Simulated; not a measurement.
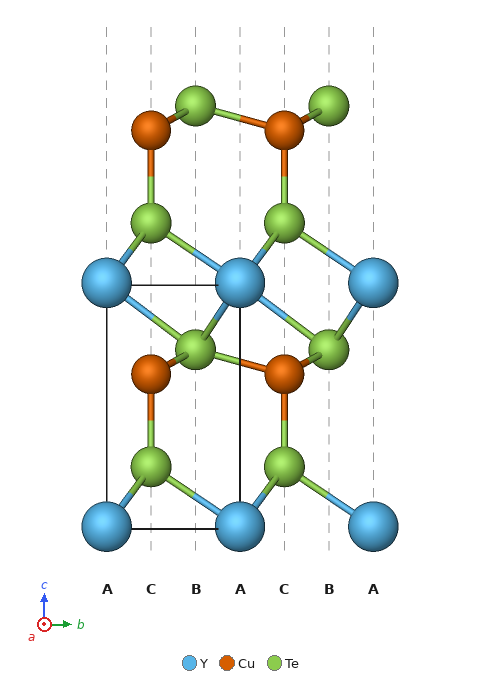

The picture looks along a close-packed row of the hexagonal mesh; c points upwards. The dashed lines mark the three columns A (0, 0), B (1/3, 2/3) and C (2/3, 1/3). The sequence starts with the first layer at or above the cell's origin.

YCuTe2. Coordinates: the input geometry of an electronic-structure calculation (not necessarily at equilibrium).

**Read off the stacking sequence over one period.**

Y(A) – Te(C) – Cu(C) – Te(B) (four layers in 6.90 Å).

**How are the Te layers alone stacked?**

Te layers alone: CB, the hexagonal close-packed type.

**Which positions between or in the Te layers do the other atoms fill?**

Cu: one tetrahedral site; Y: one octahedral site (per hexagonal cell).

Heights of the layers:

```json
{"layer": "1", "atoms (column)": "Y(A)", "height (Å)": "0.07", "to next (Å)": "1.69"}
{"layer": "2", "atoms (column)": "Te(C)", "height (Å)": "1.76", "to next (Å)": "2.62"}
{"layer": "3", "atoms (column)": "Cu(C)", "height (Å)": "4.38", "to next (Å)": "0.69"}
{"layer": "4", "atoms (column)": "Te(B)", "height (Å)": "5.07", "to next (Å)": "1.89"}
```

Run time: the PBE single point behind this (16 atoms in its input) needed 11 s on 4 threads (processor not recorded). Launch command: `dft run input.yaml --threads 4 --pin off --max-ram 5120MiB --backend cpu --events-out ev --progress --plain --runs-dir out`. The program was a development build.
